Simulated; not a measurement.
Given this structure:

```cif
data_structure
_symmetry_space_group_name_H-M 'P 1'
_symmetry_Int_Tables_number 1
_cell_length_a 3.2951
_cell_length_b 3.2951
_cell_length_c 5.0130
_cell_angle_alpha 90.000
_cell_angle_beta 90.000
_cell_angle_gamma 90.000
_cell_volume 54.43
loop_
_atom_site_label
_atom_site_type_symbol
_atom_site_fract_x
_atom_site_fract_y
_atom_site_fract_z
_atom_site_occupancy
In1 In 0.00000 0.00000 0.00000 1
In2 In 0.50000 0.50000 0.50000 1
```

> Say what kind of structure these coordinates give.

The element is indium. The atoms follow space group I4/mmm (No. 139); the Bravais lattice is body-centred tetragonal. The cell holds two atoms.

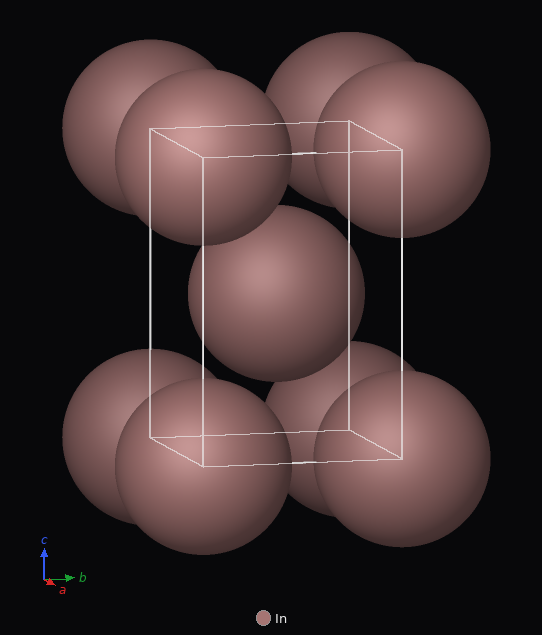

We look at a space-filling model of the crystal slightly off an axis. One conventional unit cell is framed, with atoms on its boundary repeated. Colours: indium brown.

Provenance: a structure as deposited in the Crystallography Open Database. The cell was then strained or its atoms displaced on purpose. The program was used for an electronic-structure calculation on it.

Run time: the run behind this needed 17 s of wall time on one thread (processor not recorded). The program was a development build.
